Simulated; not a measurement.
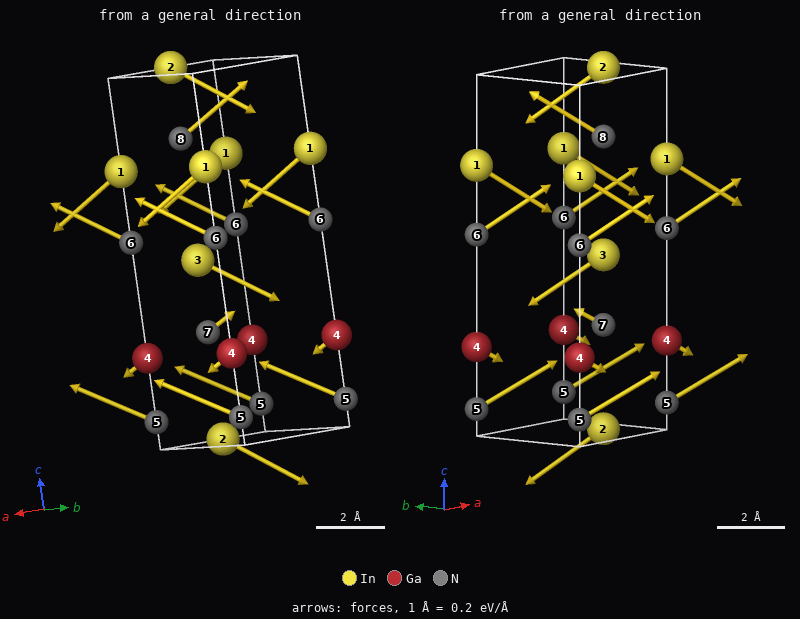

Crystal structure, spheres-only style, seen from two general directions. The frame is the cell (the run's own, in a reduced setting); atoms at its boundary are shown with their periodic copies. The arrows are the computed forces on the atoms.

System: In$_{3}$GaN$_{4}$. Results below were computed with DFT PBEsol, scalar-relativistic, plane waves, PAW; the settings were cutoff 420 eV, k-points about 0.18 Å⁻¹ apart, Gaussian smearing of 0.15 eV, no spin polarisation.

Is the structure at a minimum of the energy?

Answer. No. The atoms still feel forces of up to about 0.5 eV/Å, far above a usual threshold of 0.01 to 0.03 eV/Å.

How big are the forces on each element on average?

Answer. Mean magnitudes: about In 0.47 eV/Å, Ga 0.1 eV/Å, N 0.4 eV/Å.

The initial geometry was a structure listed in the Materials Project. The cell was then strained or its atoms displaced on purpose. It was run through an electronic-structure code as a DFT input.

The PBEsol single point behind this (8 atoms in its input) took 29 s of wall time on 2 threads of Arm Neoverse V2, with a peak memory of 0.79 GiB. The host was shared, and the program was a development build.
